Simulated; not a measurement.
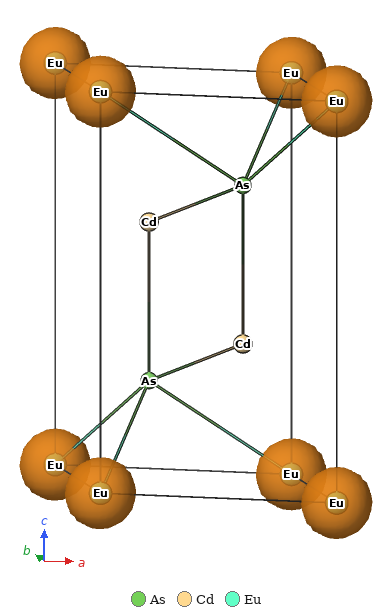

EuCd2As2. Isosurfaces of the spin density (up minus down) at +1.5 (orange) and −1.5 e/Å³ (purple), seen slightly off an axis. Sticks mark near contacts.

Space group P-3m1; a cell that goes back to a database of computed crystals (as listed there, or changed since), not necessarily the ambient phase; no Hubbard U on the f states and no spin–orbit coupling; spin-polarised.

Level of theory: DFT PBE, scalar-relativistic, plane waves, PAW.

Question: Which atoms carry the moments, and with what signs?

Answer: The largest spin moments sit on Eu: +6.8 μB in one cell of 5 atoms: parallel main moments, as the calculation's own cell holds one site of this kind. The cell of the calculation (5 atoms) carries 7.0 μB of net spin moment. Only one sign reaches the isovalue.

Timing: the PBE cell relaxation behind this (5 atoms in its input) took 37 s of wall time on 8 threads of Arm Neoverse V2, with a peak memory of 0.95 GiB. The host was shared, and the program was a development build.
